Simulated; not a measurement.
Start from this file.

```xyz
6
Lattice="2.6892 0.0000 0.0000 -1.3446 2.3289 0.0000 0.0000 0.0000 12.8743" Properties=species:S:1:pos:R:3 pbc="T T T"
Rh    1.3446    0.7763    0.9479
Rh    0.0000    1.5526   11.9265
Rh    0.0000    0.0000    3.1436
Rh    1.3446    0.7763    7.5350
Rh    0.0000    1.5526    5.3393
Rh    0.0000    0.0000    9.7307
```

> Give a crystallographic description of this input.

The element is rhodium. Its lattice is primitive hexagonal, its space group P-3m1 (No. 164). The cell holds six atoms. Rh is linked to twelve Rh in a distorted cuboctahedral arrangement at 2.45 to 2.69 Å. The bonds build a three-dimensional framework.

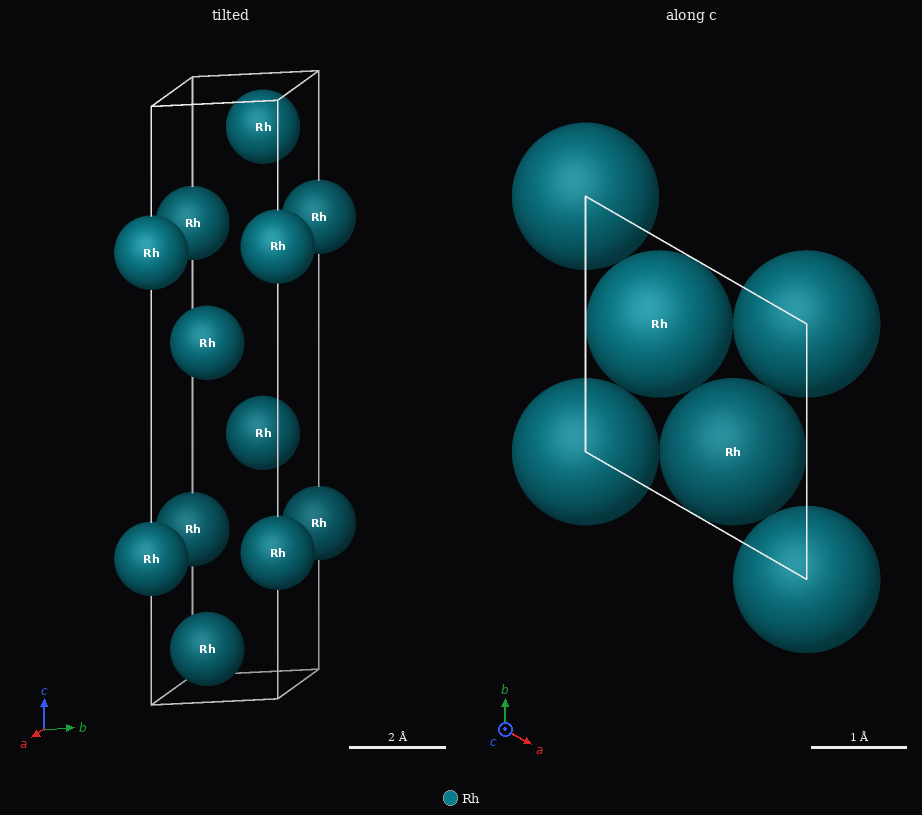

The figure gives a spheres-only picture of the atoms, viewed slightly off an axis and along the c axis. The conventional unit cell is outlined; an atom on or near a face, edge or corner is repeated at each equivalent position. Colours: rhodium blue.

Origin of the cell: a structure as deposited in the Crystallography Open Database. The cell was then strained or its atoms displaced on purpose. It went into a calculation with the program.

At this level of theory the run's own cell isn't at rest (compressed, at 16 GPa and force components up to 2.0 eV/Å), so its distances can differ from those at equilibrium, the more so the softer the solid.

Run time: the PBE single point behind this (6 atoms in its input) took 20 s on 2 threads of Arm Neoverse V1, with a peak memory of 0.75 GiB. Launch command: `dft run input.yaml --threads 2 --pin off --max-ram 5120MiB --backend cpu --events-out ev --progress --plain --runs-dir out`. The host was shared, so the time is rough. The program was a development build.
